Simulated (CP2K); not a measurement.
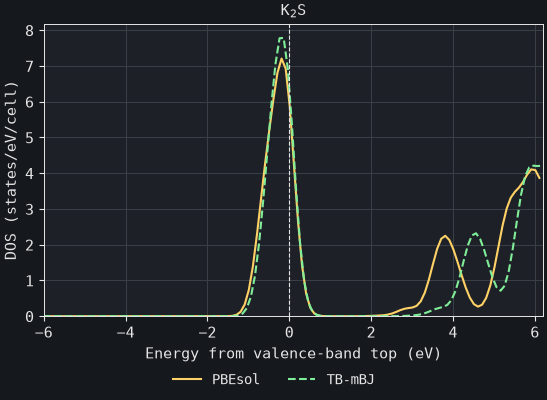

Total densities of states of antifluorite-type K2S, space group Fm-3m, 3 atoms in the primitive cell (cubic a = 7.414 Å), by two methods on the same cell. The DOS curves are built from the levels of the k mesh with Gaussians 0.55 eV wide, which also blur the band edges; ripples of that width can come from the mesh. Each is counted from its own valence-band top.

Question: How do the methods compare?

Answer: PBEsol gives a gap of 2.25 eV and TB-mBJ gives a gap of 3.11 eV.

Settings. PBEsol: POTENTIAL_UZH K GTH-PBE-q9, S GTH-PBE-q6; TZVP-MOLOPT-PBE-GTH basis, no spin polarisation, no spin-orbit coupling, 6×6×6 k mesh, Fermi-Dirac smearing of 0.05 eV (CP2K 2026.2). TB-mBJ: POTENTIAL_UZH K GTH-PBE-q9, S GTH-PBE-q6; TZVP-MOLOPT-PBE-GTH basis, no spin polarisation, no spin-orbit coupling, 6×6×6 k mesh, Fermi-Dirac smearing of 0.026 eV (CP2K 2026.2).

Gaps are the smallest over all k points computed. The potentials were made for another functional. The basis of atomic orbitals isn't converged, which shifts gaps and empty levels. The cell is a database's computed one. LDA, GGA and most meta-GGA functionals understate gaps. TB-mBJ: this is a model potential without an energy functional, so only levels have meaning.

Wall times with 3 atoms in the input: PBEsol band structure, 55 s on one thread of Intel Xeon 6975P-C (Granite Rapids); TB-mBJ band structure, 1.8 min on one thread of Arm Neoverse V1. Launch command: `OMP_NUM_THREADS=1 cp2k.psmp -i k2s_bands.inp -o k2s_bands.out`. Each time covers all that its run computed. The hosts were shared with other jobs.
